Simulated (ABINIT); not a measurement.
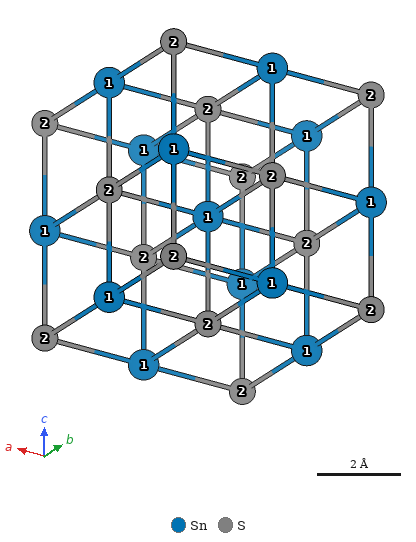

Fig. 1: The structure as given in the input (ball-and-stick view of the cell 4 times as large as that of the calculation, set on its symmetry axes, seen at an oblique angle; atoms are numbered from 1 in the order of the input).

## SnS: G0W0 calculation (part 1 of 3)

The run: G0W0 calculation of SnS (2 atoms in the cell). Method and program: Kohn-Sham DFT of a periodic cell, PBEsol, PseudoDojo NC SR PBEsol v0.4.1 standard, G0W0, no spin polarisation (ABINIT 10.8.3).

The structure derives from an entry of the Crystallography Open Database.

Input
```
# Datasets
ndtset 4

# Pseudopotentials
pp_dirpath "./"
pseudos "Sn.upf, S.upf"

# Structure
acell 3*1.0 Angstrom
rprim
     0.0000000000     2.8647407100     2.8647407100
     2.8647407100     0.0000000000     2.8647407100
     2.8647407100     2.8647407100     0.0000000000
ntypat 2
znucl 50 16
natom 2
typat 1 2
chkprim 0
chksymtnons 0
tolsym 1.0e-6
xred
            1/2            1/2            1/2
            0.0            0.0            0.0

# Plane-wave basis
ecut 979.609905 eV
ecutsm 0.5

# k points
kptopt 1
ngkpt 4 4 4
nshiftk 1
shiftk 0.0 0.0 0.0
istwfk *1

# Exchange and correlation
ixc -116133

# Bands and occupations
occopt 1

# SCF cycle
nstep 80
diemac 6.0

# Output
iomode 3
prteig 0
prtebands 0

# Dataset 1: ground state
nband1 10
tolvrs1 1.0e-12
prtden1 1
prtwf1 0

# Dataset 2: empty bands at fixed density
iscf2 -2
getden2 1
nband2 88
nbdbuf2 8
tolwfr2 1.0e-12
nstep2 120
prtden2 0

# Dataset 3: screening
optdriver3 3
getwfk3 2
nband3 80
ecuteps3 4.0
ecutwfn3 22.0
inclvkb3 2
ppmodel3 1
gwcomp3 1
gwencomp3 2.0

# Dataset 4: self-energy
optdriver4 4
getwfk4 2
nband4 80
ecuteps4 4.0
ecutsigx4 36.0
ecutwfn4 36.0
symsigma4 1
getscr4 3
ppmodel4 1
gw_qprange4 0
gwcomp4 1
gwencomp4 2.0
```

Hardware: 1 thread of Arm Neoverse V2, 24 GiB of memory available, shared host.

Command:
```bash
abinit run.abi > log 2>&1
```

Output
```
.Version 10.8.3 of ABINIT
 DATASET    1 : space group Fm -3 m (#225); Bravais cF (face-center cubic)
================================================================================
 Values of the parameters that define the memory need for DATASET  1.
     intxc =       0    ionmov =       0      iscf =       7    lmnmax =       6
     lnmax =       6     mgfft =      45  mpssoang =       3    mqgrid =    3001
     natom =       2  nloc_mem =       1    nspden =       1   nspinor =       1
    nsppol =       1      nsym =      48    n1xccc =    2501    ntypat =       2
    occopt =       1   xclevel =       2
       mpw =        3299          nfft =       91125          nkpt =           8
================================================================================
================================================================================

 DATASET    2 : space group Fm -3 m (#225); Bravais cF (face-center cubic)
================================================================================
 Values of the parameters that define the memory need for DATASET  2.
     intxc =       0    ionmov =       0      iscf =      -2    lmnmax =       6
     lnmax =       6     mgfft =      45  mpssoang =       3    mqgrid =    3001
     natom =       2  nloc_mem =       1    nspden =       1   nspinor =       1
    nsppol =       1      nsym =      48    n1xccc =    2501    ntypat =       2
    occopt =       1   xclevel =       2
       mpw =        3299          nfft =       91125          nkpt =           8
================================================================================
================================================================================

 DATASET    3 : space group Fm -3 m (#225); Bravais cF (face-center cubic)
================================================================================
 Values of the parameters that define the memory need for DATASET  3.
     intxc =       0    ionmov =       0      iscf =       7    lmnmax =       6
     lnmax =       6     mgfft =      36  mpssoang =       3    mqgrid =    3001
     natom =       2  nloc_mem =       1    nspden =       1   nspinor =       1
    nsppol =       1      nsym =      48    n1xccc =    2501    ntypat =       2
    occopt =       1   xclevel =       2
       mpw =        1588          nfft =       46656          nkpt =           8
================================================================================
================================================================================

 DATASET    4 : space group Fm -3 m (#225); Bravais cF (face-center cubic)
================================================================================
 Values of the parameters that define the memory need for DATASET  4.
     intxc =       0    ionmov =       0      iscf =       7    lmnmax =       6
     lnmax =       6     mgfft =      45  mpssoang =       3    mqgrid =    3001
     natom =       2  nloc_mem =       1    nspden =       1   nspinor =       1
    nsppol =       1      nsym =      48    n1xccc =    2501    ntypat =       2
    occopt =       1   xclevel =       2
       mpw =        3299          nfft =       91125          nkpt =           8
================================================================================
================================================================================

--------------------------------------------------------------------------------
------------- Echo of variables that govern the present computation ------------
--------------------------------------------------------------------------------
 -outvars: echo values of preprocessed input variables --------
            acell      1.8897261259E+00  1.8897261259E+00  1.8897261259E+00 Bohr
              amu      1.18710000E+02  3.20660000E+01
          chkprim           0
      chksymtnons           0
           diemac      6.00000000E+00
             ecut1     3.60000000E+01 Hartree
             ecut2     3.60000000E+01 Hartree
             ecut3     2.20000000E+01 Hartree
             ecut4     3.60000000E+01 Hartree
          ecuteps1     0.00000000E+00 Hartree
          ecuteps2     0.00000000E+00 Hartree
          ecuteps3     4.00000000E+00 Hartree
          ecuteps4     4.00000000E+00 Hartree
         ecutsigx1     0.00000000E+00 Hartree
         ecutsigx2     0.00000000E+00 Hartree
         ecutsigx3     0.00000000E+00 Hartree
         ecutsigx4     3.60000000E+01 Hartree
           ecutsm      5.00000000E-01 Hartree
          ecutwfn1     0.00000000E+00 Hartree
          ecutwfn2     0.00000000E+00 Hartree
          ecutwfn3     2.20000000E+01 Hartree
          ecutwfn4     3.60000000E+01 Hartree
           getden1          0
           getden2          1
           getden3          0
           getden4          0
           getscr1          0
           getscr2          0
           getscr3          0
           getscr4          3
           getwfk1          0
           getwfk2          0
           getwfk3          2
           getwfk4          2
           gwcomp1          0
           gwcomp2          0
           gwcomp3          1
           gwcomp4          1
             iscf1          7
             iscf2         -2
             iscf3          7
             iscf4          7
              ixc     -116133
           jdtset        1    2    3    4
         kptrlatt        4    0    0      0    4    0      0    0    4
          kptrlen      3.06238068E+01
            natom           2
            nband1         10
            nband2         88
            nband3         80
            nband4         80
           nbdbuf1          0
           nbdbuf2          8
           nbdbuf3          0
           nbdbuf4          0
           ndtset           4
            ngfft1         45      45      45
            ngfft2         45      45      45
            ngfft3         36      36      36
            ngfft4         45      45      45
             nkpt           8
           npweps1          0
           npweps2          0
           npweps3        113
           npweps4        113
          npwsigx1          0
          npwsigx2          0
          npwsigx3          0
          npwsigx4       3287
            nstep1         80
            nstep2        120
            nstep3         80
            nstep4         80
             nsym          48
           ntypat           2
        optdriver1          0
        optdriver2          0
        optdriver3          3
        optdriver4          4
           prtden1          1
           prtden2          0
           prtden3          1
           prtden4          1
        prtebands           0
           prteig           0
            prtwf1          0
            prtwf2          1
            prtwf3          1
            prtwf4          1
            rprim      0.0000000000E+00  2.8647407100E+00  2.8647407100E+00
                       2.8647407100E+00  0.0000000000E+00  2.8647407100E+00
                       2.8647407100E+00  2.8647407100E+00  0.0000000000E+00
          spgroup         225
           tolsym      1.00000000E-06
           tolvrs1     1.00000000E-12
           tolvrs2     0.00000000E+00
           tolvrs3     0.00000000E+00
           tolvrs4     0.00000000E+00
           tolwfr1     0.00000000E+00
           tolwfr2     1.00000000E-12
           tolwfr3     0.00000000E+00
           tolwfr4     0.00000000E+00
            typat      1  2
           xangst      2.8647407100E+00  2.8647407100E+00  2.8647407100E+00
                       0.0000000000E+00  0.0000000000E+00  0.0000000000E+00
            xcart      5.4135753636E+00  5.4135753636E+00  5.4135753636E+00
                       0.0000000000E+00  0.0000000000E+00  0.0000000000E+00
             xred      5.0000000000E-01  5.0000000000E-01  5.0000000000E-01
                       0.0000000000E+00  0.0000000000E+00  0.0000000000E+00
            znucl       50.00000   16.00000

================================================================================

 chkinp: Checking input parameters for consistency, jdtset=   1.

 chkinp: Checking input parameters for consistency, jdtset=   2.

 chkinp: Checking input parameters for consistency, jdtset=   3.

 chkinp: Checking input parameters for consistency, jdtset=   4.

================================================================================
== DATASET  1 ==================================================================

--- !DatasetInfo
iteration_state: {dtset: 1, }
dimensions: {natom: 2, nkpt: 8, mband: 10, nsppol: 1, nspinor: 1, nspden: 1, mpw: 3299, }
cutoff_energies: {ecut:  36.0, pawecutdg:  -1.0, }
electrons: {nelect:   2.00000000E+01, charge:   0.00000000E+00, occopt:   1.00000000E+00, tsmear:   1.00000000E-02, }
meta: {optdriver: 0, ionmov: 0, optcell: 0, iscf: 7, paral_kgb: 0, }
...

 Real(R)+Recip(G) space primitive vectors, cartesian coordinates (Bohr,Bohr^-1):
 R(1)=  0.0000000  5.4135754  5.4135754  G(1)= -0.0923604  0.0923604  0.0923604
 R(2)=  5.4135754  0.0000000  5.4135754  G(2)=  0.0923604 -0.0923604  0.0923604
 R(3)=  5.4135754  5.4135754  0.0000000  G(3)=  0.0923604  0.0923604 -0.0923604
 Unit cell volume ucvol=  3.1730912E+02 bohr^3
 Angles (23,13,12)=  6.00000000E+01  6.00000000E+01  6.00000000E+01 degrees

 getcut: wavevector=  0.0000  0.0000  0.0000  ngfft=  45  45  45
         ecut(hartree)=     36.000   => boxcut(ratio)=   2.12783

--- Pseudopotential description ------------------------------------------------
- pspini: atom type   1  psp file is ./Sn.upf
  50.00000  14.00000  180301                  znucl, zion, pspdat
12 -116133 2 -1 1628                          pspcod,pspxc,lmax,lloc,mmax
     nproj     2     2     2

- pspini: atom type   2  psp file is ./S.upf
  16.00000   6.00000  180301                  znucl, zion, pspdat
12 -116133 2 -1 1146                          pspcod,pspxc,lmax,lloc,mmax
     nproj     2     2     2

   8.23285299E+02                                ecore*ucvol(ha*bohr**3)
--------------------------------------------------------------------------------

================================================================================

--- !BeginCycle
iteration_state: {dtset: 1, }
solver: {iscf: 7, nstep: 80, nline: 4, wfoptalg: 0, }
tolerances: {tolvrs: 1.00E-12, }
...

     iter   Etot(hartree)      deltaE(h)  residm     vres2
 ETOT  1  -88.539108182660    -8.854E+01 5.395E-01 3.812E+02
 ETOT  2  -89.640310679602    -1.101E+00 8.734E-03 3.934E+02
 ETOT  3  -89.680136286178    -3.983E-02 5.870E-04 2.123E+01
 ETOT  4  -89.681010279141    -8.740E-04 6.694E-05 1.418E+01
 ETOT  5  -89.682448083326    -1.438E-03 1.570E-05 5.188E-01
 ETOT  6  -89.682501803028    -5.372E-05 9.150E-06 2.293E-02
 ETOT  7  -89.682504898298    -3.095E-06 1.083E-06 4.088E-05
 ETOT  8  -89.682505060035    -1.617E-07 7.887E-07 4.083E-06
 ETOT  9  -89.682505102003    -4.197E-08 8.160E-08 7.640E-07
 ETOT 10  -89.682505113498    -1.149E-08 6.128E-08 5.480E-08
 ETOT 11  -89.682505116664    -3.166E-09 6.213E-09 3.234E-08
 ETOT 12  -89.682505117550    -8.866E-10 4.734E-09 4.146E-09
 ETOT 13  -89.682505117790    -2.394E-10 4.797E-10 1.529E-09
 ETOT 14  -89.682505117867    -7.709E-11 3.675E-10 3.992E-11
 ETOT 15  -89.682505117880    -1.342E-11 3.762E-11 3.777E-11
 ETOT 16  -89.682505117886    -6.068E-12 2.877E-11 1.198E-11
 ETOT 17  -89.682505117882     4.221E-12 2.988E-12 1.926E-11
 ETOT 18  -89.682505117886    -3.695E-12 2.272E-12 2.078E-12
 ETOT 19  -89.682505117886    -2.984E-13 2.411E-13 5.686E-12
 ETOT 20  -89.682505117889    -3.084E-12 1.808E-13 2.808E-12
 ETOT 21  -89.682505117888     1.648E-12 1.964E-14 4.161E-13

 At SCF step   21       vres2   =  4.16E-13 < tolvrs=  1.00E-12 =>converged.

 Cartesian components of stress tensor (hartree/bohr^3)
  sigma(1 1)=  4.47926076E-05  sigma(3 2)=  0.00000000E+00
  sigma(2 2)=  4.47926076E-05  sigma(3 1)=  0.00000000E+00
  sigma(3 3)=  4.47926076E-05  sigma(2 1)=  0.00000000E+00

--- !ResultsGS
iteration_state: {dtset: 1, }
comment   : Summary of ground state results
lattice_vectors:
- [  0.0000000,   5.4135754,   5.4135754, ]
- [  5.4135754,   0.0000000,   5.4135754, ]
- [  5.4135754,   5.4135754,   0.0000000, ]
lattice_lengths: [   7.65595,    7.65595,    7.65595, ]
lattice_angles: [ 60.000,  60.000,  60.000, ] # degrees, (23, 13, 12)
lattice_volume:   3.1730912E+02
convergence: {deltae:  1.648E-12, res2:  4.161E-13, residm:  1.964E-14, diffor: null, }
etotal    :  -8.96825051E+01
entropy   :   0.00000000E+00
fermie    :   2.04946555E-01
cartesian_stress_tensor: # hartree/bohr^3
- [  4.47926076E-05,   0.00000000E+00,   0.00000000E+00, ]
- [  0.00000000E+00,   4.47926076E-05,   0.00000000E+00, ]
- [  0.00000000E+00,   0.00000000E+00,   4.47926076E-05, ]
pressure_GPa:  -1.3178E+00
xred      :
- [  5.0000E-01,   5.0000E-01,   5.0000E-01, Sn]
- [  0.0000E+00,   0.0000E+00,   0.0000E+00,  S]
cartesian_forces: # hartree/bohr
- [ -0.00000000E+00,  -0.00000000E+00,  -0.00000000E+00, ]
- [ -0.00000000E+00,  -0.00000000E+00,  -0.00000000E+00, ]
force_length_stats: {min:   0.00000000E+00, max:   0.00000000E+00, mean:   0.00000000E+00, }
...

 Integrated electronic density in atomic spheres:
 ------------------------------------------------
 Atom  Sphere_radius  Integrated_density
    1        2.00000         10.52400669
    2        2.00000          3.83810937
================================================================================

 ----iterations are completed or convergence reached----

 Mean square residual over all n,k,spin=   24.578E-17; max=  19.642E-15
 reduced coordinates (array xred) for    2 atoms
       0.500000000000      0.500000000000      0.500000000000
       0.000000000000      0.000000000000      0.000000000000
 rms dE/dt=  0.0000E+00; max dE/dt=  0.0000E+00; dE/dt below (all hartree)
    1       0.000000000000      0.000000000000      0.000000000000
    2       0.000000000000      0.000000000000      0.000000000000

 cartesian coordinates (angstrom) at end:
    1      2.86474071000000     2.86474071000000     2.86474071000000
    2      0.00000000000000     0.00000000000000     0.00000000000000

 cartesian forces (hartree/bohr) at end:
    1     -0.00000000000000    -0.00000000000000    -0.00000000000000
    2     -0.00000000000000    -0.00000000000000    -0.00000000000000
 frms,max,avg= 0.0000000E+00 0.0000000E+00   0.000E+00  0.000E+00  0.000E+00 h/b

 cartesian forces (eV/Angstrom) at end:
    1     -0.00000000000000    -0.00000000000000    -0.00000000000000
    2     -0.00000000000000    -0.00000000000000    -0.00000000000000
 frms,max,avg= 0.0000000E+00 0.0000000E+00   0.000E+00  0.000E+00  0.000E+00 e/A
 length scales=  1.889726125908  1.889726125908  1.889726125908 bohr
              =  1.000000000000  1.000000000000  1.000000000000 angstroms
 Fermi (or HOMO) energy (hartree) =   0.20495   Average Vxc (hartree)=  -0.38220
 Eigenvalues (hartree) for nkpt=   8  k points:
 kpt#   1, nband= 10, wtk=  0.01563, kpt=  0.0000  0.0000  0.0000 (reduced coord)
  -0.58372   -0.58372   -0.58372   -0.58356   -0.58356   -0.31750    0.03465    0.10837
   0.10837    0.10837
 prteigrs : prtvol=0 or 1, do not print more k-points.

--- !EnergyTerms
iteration_state     : {dtset: 1, }
comment             : Components of total free energy in Hartree
kinetic             :  5.07630758301569E+01
hartree             :  1.93669804262852E+01
xc                  : -2.49457274039417E+01
Ewald energy        : -5.75757721146229E+01
psp_core            :  2.59458440689653E+00
local_psp           : -5.91890513701202E+01
non_local_psp       : -2.06965948925413E+01
total_energy        : -8.96825051178875E+01
total_energy_eV     : -2.44038528627001E+03
band_energy         : -5.93295921083676E+00
...

 Cartesian components of stress tensor (hartree/bohr^3)
  sigma(1 1)=  4.47926076E-05  sigma(3 2)=  0.00000000E+00
  sigma(2 2)=  4.47926076E-05  sigma(3 1)=  0.00000000E+00
  sigma(3 3)=  4.47926076E-05  sigma(2 1)=  0.00000000E+00

-Cartesian components of stress tensor (GPa)         [Pressure= -1.3178E+00 GPa]
- sigma(1 1)=  1.31784401E+00  sigma(3 2)=  0.00000000E+00
- sigma(2 2)=  1.31784401E+00  sigma(3 1)=  0.00000000E+00
- sigma(3 3)=  1.31784401E+00  sigma(2 1)=  0.00000000E+00
```

Cost: the ABINIT run behind this (2 atoms in its input) needed 2.1 min on one thread of Arm Neoverse V2. The machine was shared with other jobs, which can slow a run.
